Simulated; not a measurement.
```xyz
3
Lattice="4.6118 0.0000 0.0000 -2.3059 3.9939 0.0000 0.0000 0.0000 5.0729" Properties=species:S:1:pos:R:3 pbc="T T T"
Te    0.0000    2.6626    0.8455
Te    0.0000    0.0000    2.5364
Te    2.3059    1.3313    4.2274
```

Space group R-3m; a structure from a database of computed crystals, not necessarily the ambient phase.

Theory: Kohn-Sham DFT of a periodic cell, PBE with D3(BJ), PseudoDojo standard.

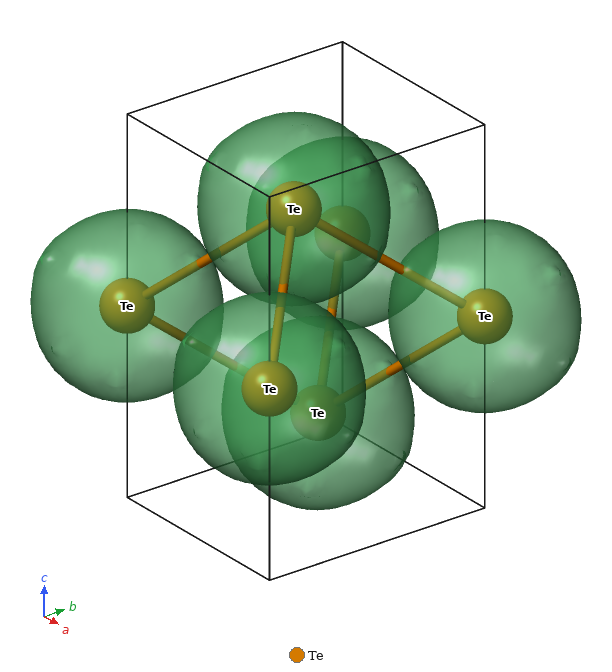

Te. Isosurface of the valence electron density at 0.3 e/Å³ (green), seen slightly off an axis. Sticks mark near contacts.

How is the density connected at this value?

At this value the density breaks into separate islands; it holds about 80 % of the electrons treated as valence. It bridges none of the near contacts. It is pinched off along the shortest Te–Te (3.15 Å) contacts. On the grid the lowest density along these lines, outside the cores, is 0.21 e/Å³ (Te–Te, 3.15 Å).

Run time: the run behind this took 6.6 s (wall time) on one thread of Arm Neoverse V2, with a peak memory of 0.35 GiB. The host was shared with other jobs. The program was a development build.
